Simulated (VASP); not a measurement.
The VASP input:

POSCAR:
```
CsBr
1.0
    4.3034020000      0.0000000000      0.0000000000
    0.0000000000      4.3034020000      0.0000000000
    0.0000000000      0.0000000000      4.3034020000
Cs Br
1 1
Direct
    0.0000000000      0.0000000000      0.0000000000
    0.5000000000      0.5000000000      0.5000000000
```

INCAR.step1:
```
PREC     = Accurate       # precision mode
ENCUT    = 520            # plane-wave cutoff, eV
EDIFF    = 1E-6           # SCF threshold, eV
ISMEAR   = -1             # smearing method
SIGMA    = 0.1            # smearing width, eV
LREAL    = False          # projectors in reciprocal space
LASPH    = True           # aspherical terms in the spheres
NELM     = 80             # most SCF steps
ALGO     = Normal         # electronic algorithm
ISIF     = 2              # what is computed and relaxed
LWAVE    = False          # write WAVECAR
LCHARG   = True           # write CHGCAR
GGA      = PE             # functional
NBANDS   = 15             # bands
```

KPOINTS.step1:
```
regular mesh
0
Gamma
  6 6 6
```

INCAR.step2:
```
PREC     = Accurate       # precision mode
ENCUT    = 520            # plane-wave cutoff, eV
EDIFF    = 1E-6           # SCF threshold, eV
ISMEAR   = -5             # smearing method
SIGMA    = 0.1            # smearing width, eV
LREAL    = False          # projectors in reciprocal space
LASPH    = True           # aspherical terms in the spheres
NELM     = 80             # most SCF steps
ALGO     = Normal         # electronic algorithm
ISIF     = 2              # what is computed and relaxed
LWAVE    = False          # write WAVECAR
LCHARG   = False          # write CHGCAR
GGA      = PE             # functional
LORBIT   = 10             # projections on sites
NBANDS   = 15             # bands
NEDOS    = 1001           # points of the DOS
ICHARG   = 11             # starting density
```

KPOINTS.step2:
```
regular mesh
0
Gamma
  9 9 9
```

System: CsCl-type CsBr, space group Pm-3m (No. 221), 2 atoms in the cell.

Computed with VASP 6.6.1: PBE, VASP PAW PBE potentials, release 64 (Cs_sv, Br), no spin polarisation, no spin-orbit coupling, 6×6×6 k mesh in the self-consistent step, 520 eV cutoff, Fermi-Dirac smearing of 0.1 eV.

What does the calculation give for the electronic structure?

There is a gap; over the k points computed it is 4.47 eV. By projected weight, the top eV of the valence band is Br p almost alone (inside the spheres).

The density of states was taken on a 9×9×9 mesh with the tetrahedron method. Spin-orbit coupling is left out, which matters for Cs and Br. LDA, GGA and most meta-GGA functionals understate gaps. The cell was derived from a database entry in an earlier step, so it needn't be the measured one.

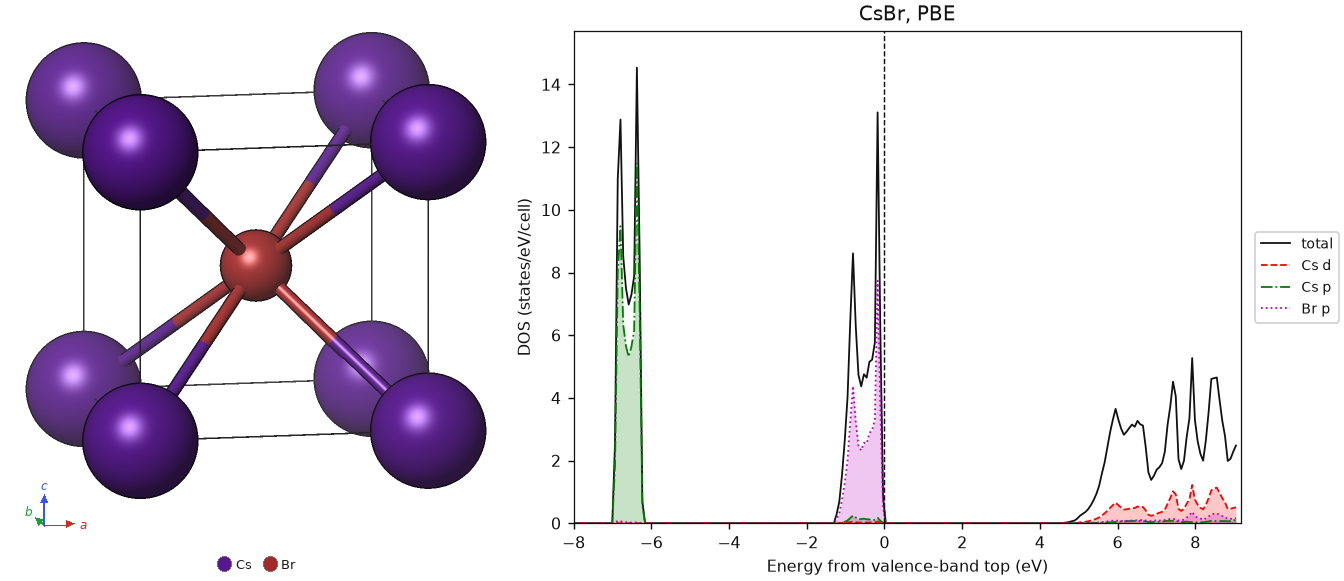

Density of states, beside the structure. Energies are counted from the top of the valence band. The partial curves are projected inside the PAW spheres; the rest of the total lies in parts that aren't drawn and between the spheres.

Run time: the VASP run behind this (2 atoms in its input) took 30 s on one MPI rank of Intel Xeon Platinum 8488C (Sapphire Rapids). Launch command: `mpirun -np 1 vasp_std > vasp.out`. The host was shared with other jobs.
